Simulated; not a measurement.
HgPt

```yaml
crystal:
  lattice:
    - [3.03045, 3.03045, -0.16152]
    - [-3.03045, 3.03045, 0.00000]
    - [-0.10483, -0.10483, 3.93341]
  atoms:
    - { symbol: Hg, position: [0.00000, 0.00000, 0.00000] }
    - { symbol: Hg, position: [0.50000, 0.50000, 0.00000] }
    - { symbol: Pt, position: [0.00000, 0.50000, 0.50000] }
    - { symbol: Pt, position: [0.50000, 0.00000, 0.50000] }
```

Space group C2/m; changed on purpose from its base cell (engineering shear strain xz -0.0533, engineering shear strain yz -0.0533).

Method: DFT PBE, scalar-relativistic, plane waves, PAW.

What will maps of the valence pseudo-density and electron localisation function show?

Hg–Pt (2.91 Å): the density is about 0.28 e/Å³ at the midpoint; the ELF is about 0.20 at the midpoint (no shared electron pair shows on this line).

Does the calculation make it a metal, or give it a gap?

It has no gap at the Fermi level in this calculation.

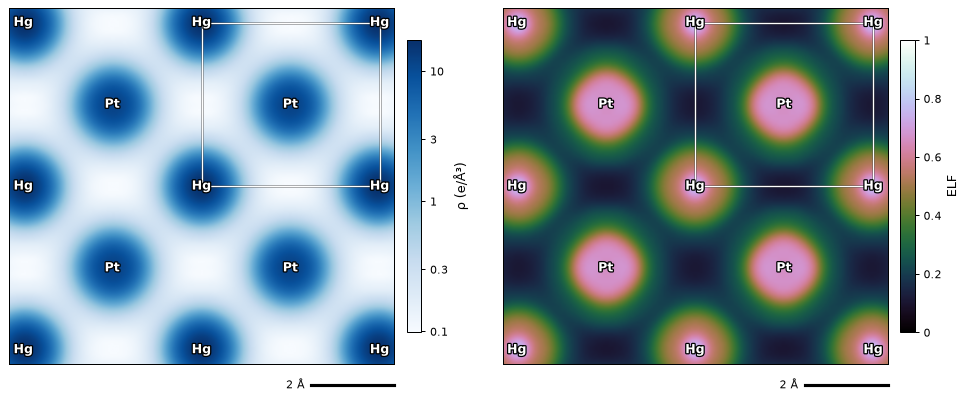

Computed valence pseudo-density and electron localisation function on the (100) plane of the conventional cell, in this order. 

In a PAW calculation such maps are meaningful between the atoms, not at the nuclei.

Cost: the PBE single point behind this (2 atoms in its input) needed 54 s on one thread of Arm Neoverse N1, with a peak memory of 0.62 GiB. Launch command: `dft run input.yaml --threads 1 --pin off --max-ram 2048MiB --backend cpu --events-out ev --progress --plain --runs-dir out`. The host was shared with other jobs. The program was a development build.
